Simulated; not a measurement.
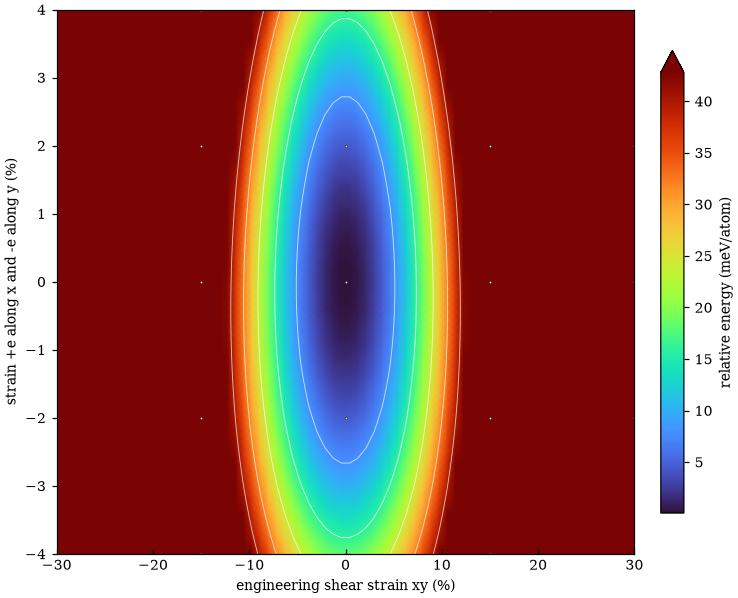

BaSrO₂ (R-3m, No. 166; 4 atoms in the cell). 
- The energy is mapped over two homogeneous strains (x along [1 0 0], y along [1 2 0], z along [0 0 1] of the conventional cell).
- Coordinates scanned: (1) engineering shear strain xy; (2) strain +e along x and -e along y.
- Nothing is relaxed (fractional coordinates fixed).
- The scan uses a 5 × 5 grid; 15 points were computed and 10 follow by symmetry.
- Points are written as (first, second).
- Energies: meV/atom, counted from the lowest grid point.
- Computed with DFT LDA, scalar-relativistic, plane waves, PAW. Settings: cutoff 520 eV, k-mesh 9×9×9, gaussian smearing 0.05 eV, no spin polarisation.

Drawn: a smooth colour map with a few white contour lines, dots at the grid points, one colour for all values above the top of the scale. Between grid points the surface is interpolated.

> Where is the minimum, and how stiff is the crystal against these two strains (in GPa)?

The interpolated minimum is at 0.0 % and 0.0 %. Divided by the cell volume of 72.3 Å³, the second derivatives of the energy there are about 48 GPa along the first strain and 194 GPa along the second, with a cross term of about 0 GPa (clamped ions). Round the minimum the two coordinates are nearly uncoupled.

Run time: the run behind this (4 atoms in its input) needed 17 min on one thread of Arm Neoverse N1. Launch command: `dft run input.yaml --threads 1 --pin off --max-ram 2048MiB --backend cpu --events-out ev --progress --plain --runs-dir out`. The host was shared, and the program was a development build.
